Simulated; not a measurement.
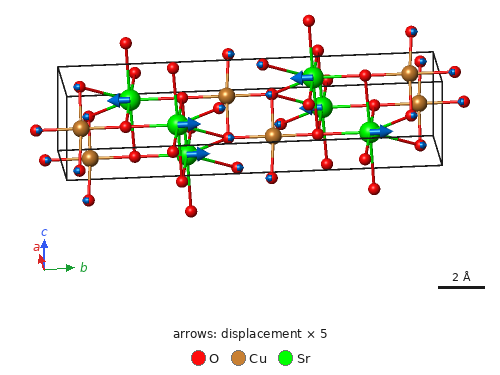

A relaxation of solid SrCuO2 (set up in Cmcm). The starting structure is drawn; blue arrows show the displacements (the part carried along by the change of the cell is left out), magnified 5 times.

A ball-and-stick model of the conventional cell (2 times the calculation's cell), seen from a free direction. Lengths and directions refer to the drawn axes.

Level of theory: DFT, PAW plane waves, r2SCAN.

The input:
```yaml
crystal:
  lattice:
    - [1.79765935, 8.21276679, 0.0]
    - [1.79765935, -8.21276679, 0.0]
    - [0.0, 0.0, -3.9093555]
  atoms:
    - { symbol: O, position: [0.942, 0.058, 0.75] }
    - { symbol: O, position: [0.058, 0.942, 0.25] }
    - { symbol: O, position: [0.181, 0.819, 0.75] }
    - { symbol: O, position: [0.819, 0.181, 0.25] }
    - { symbol: Cu, position: [0.062, 0.938, 0.75] }
    - { symbol: Cu, position: [0.938, 0.062, 0.25] }
    - { symbol: Sr, position: [0.32, 0.68, 0.75] }
    - { symbol: Sr, position: [0.68, 0.32, 0.25] }
kpoints:
  mp_grid: { grid: [5, 5, 5], shift: [0, 0, 0] }
magnetization:
  spin_polarized: true
scf:
  occupations: { method: fermi_dirac }
hamiltonian:
  pseudopotentials: { kind: paw }
  xc: r2scan
basis:
  ecutwfc: 500
output:
  forces: true
  stress: true
  eigenvalues: true
relax:
  max_steps: 40
  cell: {}
```

Command:
```bash
dft run input.yaml --threads 1 --pin off --max-ram 2560MiB --backend cpu --events-out ev --progress --plain --runs-dir out
```

**What happened in the run?**

Over 6 accepted moves (7 points after the start) the energy falls by 0.558 eV per cell of the calculation. Largest force component: 2.5 eV/Å at the start, 0.0025 eV/Å at the end. Pressure: −1.10 GPa at the start and 0.00 GPa at the end. The SCF was repeated once at an unchanged geometry on a basis and grid sized afresh for the cell, which shifted the energy by 0.7 meV per cell of the calculation at most. The largest moves relative to the cell, 0.20 Å, are those of Sr7 and Sr8. Sr7 goes along +b. Largest moves by element: Sr 0.20 Å, O 0.06 Å, Cu 0.01 Å. Cell: a unchanged at 3.595 Å, b 16.426 → 16.178 Å (−1.5 %), c 3.909 → 3.922 Å (+0.3 %). Volume −1.2 %. Some distances before and after: Sr7–Sr8 3.513 → 3.771 Å, O3–Sr7 2.283 → 2.481 Å, Cu5–Sr8 3.288 → 3.156 Å, O1–Sr7 2.692 → 2.564 Å. Bond angles that change, for instance: Sr8–O3–Sr8 179.3° → 171.7°, Sr7–O1–Sr7 83.8° → 89.0°, O2–Cu5–O2 176.1° → 172.3°. The space group stays Cmcm (No. 63). The run took 9.6 min on 1 thread of Intel(R) Xeon(R) Platinum 8488C (Sapphire Rapids) (shared host), peak memory 0.85 GiB.
